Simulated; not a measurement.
## Geometry relaxation, with input and output: Cu (part 2 of 2)

Continued. System: Cu (Immm, 2 atoms in the cell). Method: DFT r2SCAN, scalar-relativistic, plane waves, PAW; cutoff 500 eV, 20×20×14 k-mesh, Gaussian smearing of 0.1 eV. The structure derives from a Materials Project entry. The run did not end well. It belongs to a series of runs on one base structure; here: uniaxial strain along a, b, c and atoms relaxed: -6.0 %.

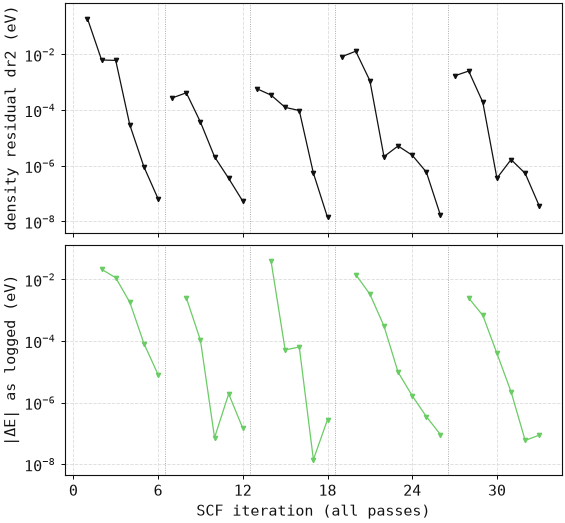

Convergence of the self-consistent field: density residual dr2 and size of the energy change against the SCF iteration. The dotted lines part the SCF passes of the relaxation: geometry steps, rejected trials and re-solves on a re-selected basis. The 5 passes take 6 to 8 iterations each, 33 in all.

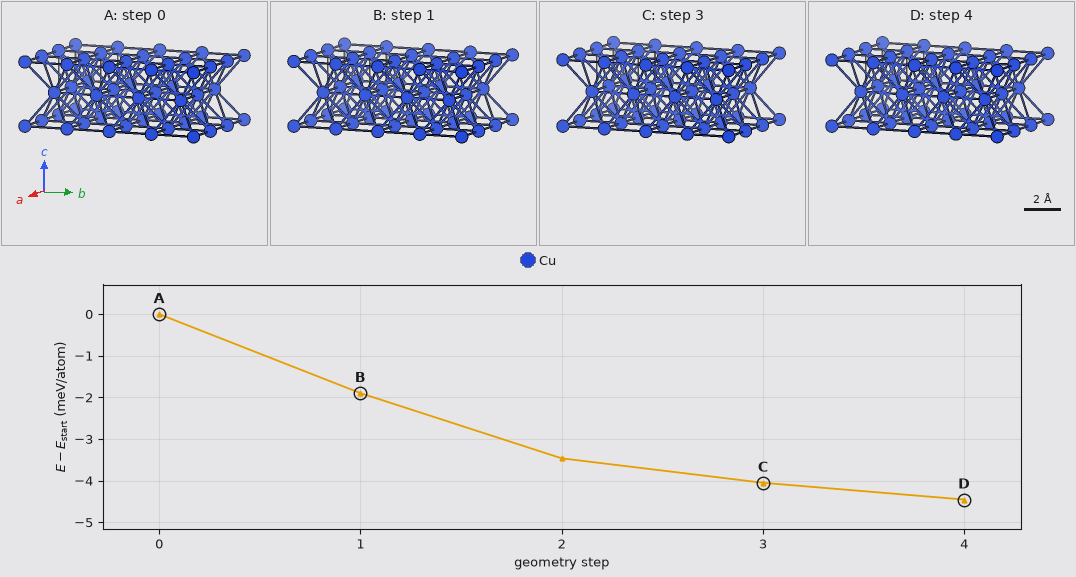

Frames of the relaxation (ball-and-stick view of the cell of the calculation, repeated 3 × 4 × 1, seen slightly off an axis) above the curves, on which the letters mark them (the first geometry is step 0 here and step 1 in the log).

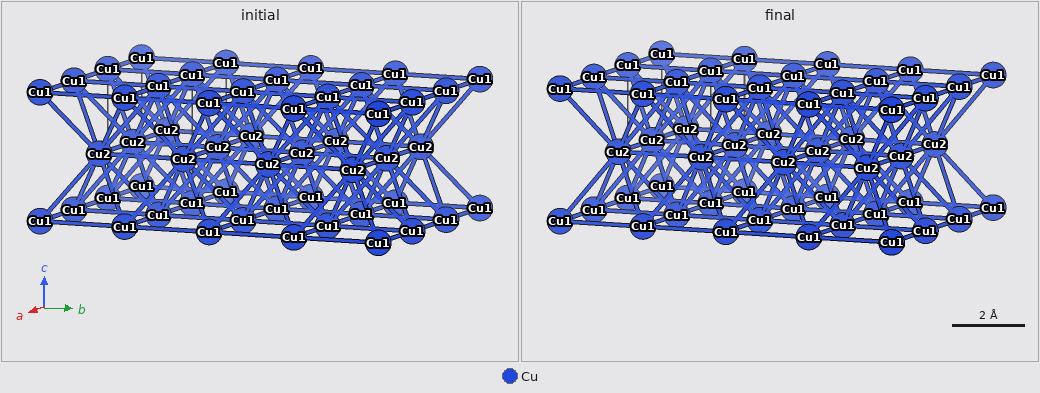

Before (left) and after (right) the relaxation, at one scale (ball-and-stick view of the cell of the calculation, repeated 3 × 4 × 1, seen slightly off an axis). The run was cut off at its time limit before it had confirmed the relaxation, so the last structure need not be the relaxed one. The atoms keep their places relative to the cell (all moves are under 0.005 Å). The volume changes by +0.8 %, with a stays at 2.377 Å, b 2.567 → 2.516 Å (−2.0 %), c 3.630 → 3.735 Å (+2.9 %). Among the contacts that change: Cu1–Cu1 2.567 → 2.516 Å, Cu1–Cu2 2.521 → 2.546 Å. The space group stays Immm (No. 71). After 4 geometry steps the energy has fallen by 4.5 meV per atom. All forces vanish by symmetry, so only the cell relaxes. Pressure: 6.71 GPa at the start and 4.99 GPa at the end. (Atoms are counted from 1 in the order of the input.)

```
Step cancelled. What follows is not a result of the run: it is the report of the last solve that finished, which converged after 7 SCF iterations.
Free energy (F): -13262.418848 eV
Harris-Foulkes:  -13262.418848 eV  (|F-HF|=2.79e-8)
Internal energy: -13262.415633 eV  (E = F + TS)
E sigma→0 (E₀):  -13262.417240 eV
Entropy (-TS):   -0.003215 eV (-1.608 meV/atom)
Fermi energy:    17.812877 eV
--- Per-component energies (eV) ---
  E_band       = -732.125571
  E_kinetic    = 600.812467
  E_local      = -7922.505751  (includes V_loc(G=0)·N_el)
  E_nonlocal   = 790.404882
  E_hartree    = 3506.441665
  E_xc         = -168.348486
  E_vxc        = -250.492666  (∫ρ·V_xc dr)
  E_paw        = -3355.743230  (= ΣΔE_a)
  E_vpaw       = -981.254870  (= ΣTr[D̂ρ^β])
  E_aug_tail   = 0.000277  (compensation charges beyond the density's cutoff)
  E_vtau       = 18.048859  (kinetic-family band-sum trace: ∫τ·v_τ [+ j·A + Jᵃ·Aᵃ] dr)
  E_ewald      = -6712.875241
  E_core_change = -0.602216  (= ΣΔE_core)
  E_smearing   = -0.003215  (= −TS)
  E_closure    = 0.000000  (closes the sum)
  Σ components = -13262.418848   (vs F -13262.418848, Δ=0.00e0)
--- Forces (eV/Å), atoms counted from 1 ---
  atom   1  Cu     0.00000000     0.00000000     0.00000000
  atom   2  Cu     0.00000000     0.00000000    -0.00000000
  max |Σ_I F_I| component: 6.07e-29 eV/Å
--- Stress (GPa, compression-positive) ---
        7.408173       7.471814       0.000000
        7.471814       7.408173       0.000000
        0.000000       0.000000      -0.106231
  P = ⅓ Tr σ = 4.9034 GPa (49.034 kbar)
--- Band table (eV; the first three rows and the last of 968) ---
  k-point 0: bands = ["-98.7988", "-98.7792", "-54.6655", "-54.5845", "-54.5780", "-54.5487", "-54.5453", "-54.5353", "7.6122", "12.3001", "12.9184", "14.1677", "14.4878", "14.8168", "15.1858", "15.5984", "16.0306", "16.1850", "16.1858", "18.1611", "24.2508", "31.7821", "34.8136"]
  k-point 1: bands = ["-98.7986", "-98.7794", "-54.6640", "-54.5840", "-54.5775", "-54.5491", "-54.5468", "-54.5358", "7.6729", "12.2926", "12.9338", "14.1513", "14.5048", "14.8311", "15.1666", "15.6037", "16.0251", "16.1586", "16.1642", "17.8256", "24.7110", "31.8714", "34.8983"]
  k-point 2: bands = ["-98.7978", "-98.7801", "-54.6596", "-54.5827", "-54.5759", "-54.5513", "-54.5504", "-54.5374", "7.8541", "12.2596", "12.9791", "14.1030", "14.5556", "14.8736", "15.1108", "15.6194", "16.0088", "16.0796", "16.1035", "17.0489", "25.8707", "32.1362", "35.1503"]
  k-point 967: bands = ["-98.7705", "-98.7705", "-54.6903", "-54.6903", "-54.6134", "-54.6134", "-54.5871", "-54.5871", "13.0641", "13.0641", "13.8310", "13.8310", "14.0813", "14.0813", "15.3349", "15.3349", "16.3658", "16.3658", "24.3632", "24.3632", "24.7809", "24.7809", "27.1314"]
End of that report.
Error: SIGTERM received: cancelled by the caller after 5 completed ionic steps
```

Trajectory as extended XYZ (Å, eV, eV/Å), 5 frames, from step=1 to step=5:
```
2
Lattice="1.6810 1.6810 0.0000 -1.8152 1.8152 0.0000 0.0000 0.0000 3.6303" Properties=species:S:1:pos:R:3:forces:R:3 step=1 energy=-13262.40995 pressure_GPa=6.71
Cu    0.0000    0.0000    0.0000    0.0000   0.0000   0.0000
Cu   -0.0671    1.7481    1.8152    0.0000   0.0000   0.0000
2
Lattice="1.6810 1.6810 0.0000 -1.8070 1.8070 0.0000 0.0000 0.0000 3.6569" Properties=species:S:1:pos:R:3:forces:R:3 step=2 energy=-13262.41374 pressure_GPa=6.12
Cu    0.0000    0.0000    0.0000    0.0000   0.0000   0.0000
Cu   -0.0630    1.7440    1.8285    0.0000   0.0000   0.0000
2
Lattice="1.6810 1.6810 0.0000 -1.7593 1.7593 0.0000 0.0000 0.0000 3.7459" Properties=species:S:1:pos:R:3:forces:R:3 step=3 energy=-13262.41687 pressure_GPa=6.44
Cu    0.0000    0.0000    0.0000    0.0000   0.0000   0.0000
Cu   -0.0391    1.7202    1.8730    0.0000   0.0000   0.0000
2
Lattice="1.6810 1.6810 0.0000 -1.7853 1.7853 0.0000 0.0000 0.0000 3.7490" Properties=species:S:1:pos:R:3:forces:R:3 step=4 energy=-13262.41804 pressure_GPa=3.77
Cu    0.0000    0.0000    0.0000    0.0000   0.0000   0.0000
Cu   -0.0521    1.7332    1.8745    0.0000   0.0000   0.0000
2
Lattice="1.6810 1.6810 0.0000 -1.7791 1.7791 0.0000 0.0000 0.0000 3.7351" Properties=species:S:1:pos:R:3:forces:R:3 step=5 energy=-13262.41885 pressure_GPa=4.99
Cu    0.0000    0.0000    0.0000    0.0000   0.0000   0.0000
Cu   -0.0490    1.7301    1.8675    0.0000   0.0000   0.0000
```

The run was set up as follows.

Input:
```yaml
crystal:
  lattice:
    - [1.6810312486, 1.6810312486, 0.0]
    - [-1.8151560822, 1.8151560822, 0.0]
    - [0.0, 0.0, 3.6303121645]
  atoms:
    - { symbol: Cu, position: [0.0, 0.0, 0.0] }
    - { symbol: Cu, position: [0.5, 0.5, 0.5] }
basis:
  ecutwfc: 500
kpoints:
  mp_grid: { grid: [20, 20, 14] }
hamiltonian:
  xc: r2scan
scf:
  occupations: { method: gaussian, width: 0.1 }
output:
  forces: true
  stress: true
  eigenvalues: true
relax:
  adjacent_minimum: "off"
  f_tol: 0.008
  max_steps: 40
  cell: { stress_tol: 0.015, fix: [a, angles] }
```

Launch command:
```bash
dft run input.yaml --threads 1 --pin off --max-ram 2560MiB --backend cpu --events-out ev --progress --plain --runs-dir out
```

Outcome:

```tsv
quantity	value
outcome	stopped at the time limit
space group (tolerance 0.01 Å)	Immm (71)
final cell	a = 2.377 Å, b = 2.516 Å, c = 3.735 Å, α = 90.00°, β = 90.00°, γ = 90.00°
hardware	1 thread of Arm Neoverse V1, 24 GiB of memory available, shared host
wall time	5.8 min
peak memory	0.78 GiB
```

Diagnosis:

The run was cut off by its time limit, so the output is incomplete.
